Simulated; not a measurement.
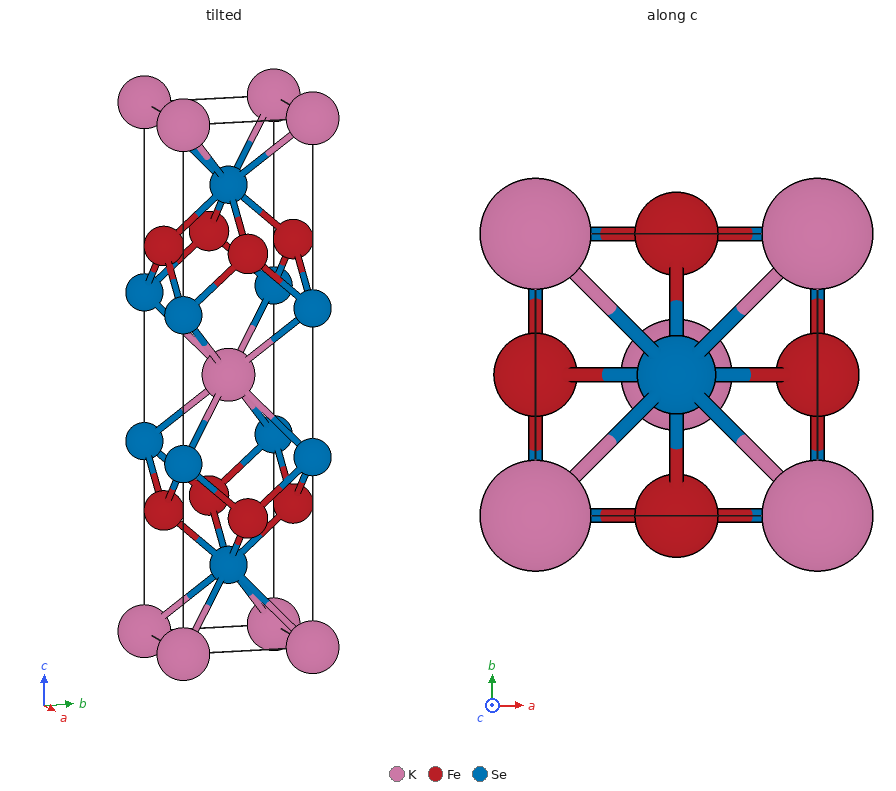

A ball-and-stick rendering, viewed slightly off an axis and along the c axis. The wireframe shows the conventional unit cell. Cell: a = 3.76 Å, b = 3.76 Å, c = 14.95 Å, α = 90.00°, β = 90.00°, γ = 90.00°.

The cell started as a structure listed in the Materials Project. Earlier steps of the study may have refined or changed the cell and positions. A calculation with the program used it as input.

**What can be read from this drawing?**

Formula: KFe₂Se₂. It belongs to space group I4/mmm (No. 139) and has a body-centred tetragonal lattice. One cell contains 2 K, 4 Fe, 4 Se, 10 atoms in all. Each K atom is coordinated by eight Se in a distorted cubic arrangement at about 3.4 Å. Fe bonds to four Se in a distorted tetrahedral arrangement at about 2.5 Å. Se is linked to four K and four Fe (about 3.4 Å to K, 2.5 Å to Fe). Not all metal-metal contacts are counted. With all bonds counted the structure is a three-dimensional framework. Leaving out the bonds to K, what remains is FeSe layers parallel to (001).

Level of theory and settings: DFT LDA, scalar-relativistic, plane waves, PAW, a 420 eV plane-wave basis, k-points about 0.17 Å⁻¹ apart, Gaussian smearing of 0.1 eV, collinear spins.

**Which atoms carry magnetic moments in this run, and how do they order?**

The state reached is ferromagnetic. Sizes: Fe 2.7 μB; net moment 5.9 μB in the run's cell of 5 atoms.

**Does it come out as a metal, or with a gap?**

A metal: bands cross the Fermi level.

**State the Bader charges by element.**

K +0.76 e; Fe +0.46 e; Se -0.84 e.

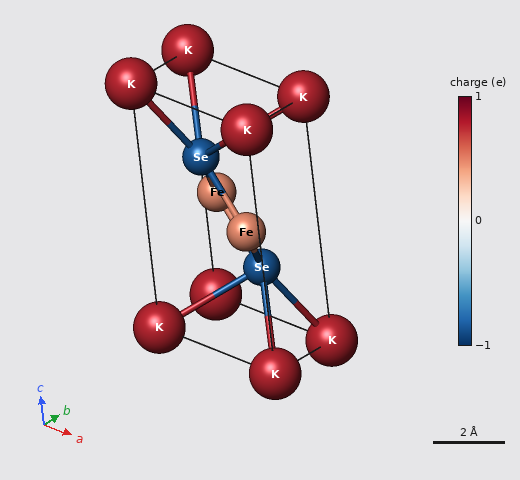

The atoms coloured by those charges. The run's cell of 5 atoms is drawn in a reduced setting, so axes and origin can differ from the first picture.

**Is this an equilibrium geometry for the method given?**

No. The largest force is 0.66 eV/Å, on Se. The pressure is -6.5 GPa, so the cell would contract.

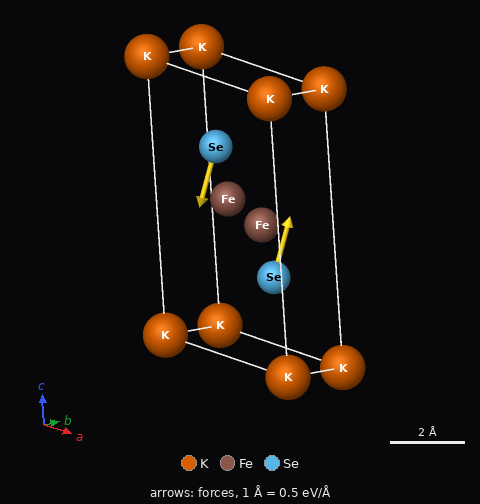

The forces as arrows. The run's cell of 5 atoms is drawn in a reduced setting, so axes and origin can differ from the first picture.

Cost: the LDA single point behind this (5 atoms in its input) needed 3.5 min of wall time on one thread (processor not recorded). The program was a development build.
